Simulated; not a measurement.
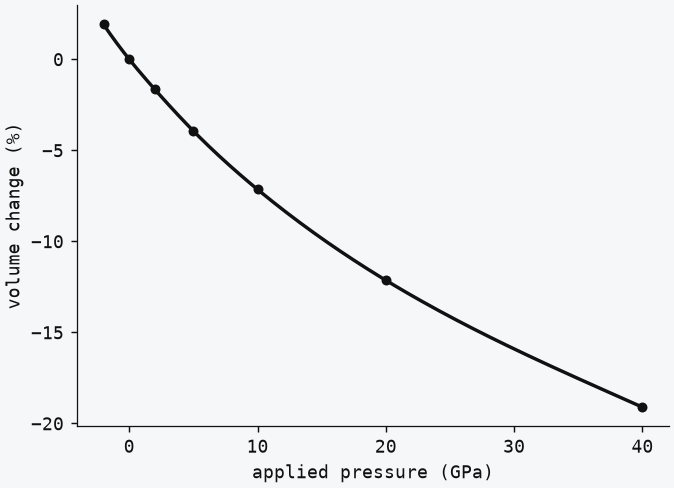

The picture above shows the volume change against applied pressure.

Computed with an electronic-structure code: volume, enthalpy and cell of a crystal along a series of hydrostatic pressures at zero temperature, keeping its symmetry; changes are against the given cell; the k mesh follows the cell and the gap; plane waves with PAW datasets, Γ-centred k mesh; energies extrapolated to zero smearing. Level: PBE, no spin polarisation.

**For which of these solids was it computed?**
A. NiSb, P6_3/mmc (No. 194), 17.7 Å³/atom
B. SiS₂, Ibam (No. 72), 32.9 Å³/atom
C. KMgF₃, Pm-3m (No. 221), 13.3 Å³/atom

A, NiSb: volume change from −19.11 % to 1.91 %. The others give: KMgF₃, volume change from −31.90 % to 5.18 %; SiS₂, volume change from −57.34 % to 0.00 %.

For NiSb, limits of the calculation: no spin polarisation, a magnetic state may lie lower.

For SiS₂, limits of the calculation: a crossing between the sampled k points may be missed; weakly bound, no dispersion correction.

Timing: 20 timed runs behind this (inputs of 4 to 6 atoms) took 7.4 s to 2.2 min of wall time each (median 44 s), on 1 to 4 threads of AMD EPYC 9R45 (Zen 5) or Arm Neoverse V1. The hosts were shared, so the times are rough. The program was a development build.
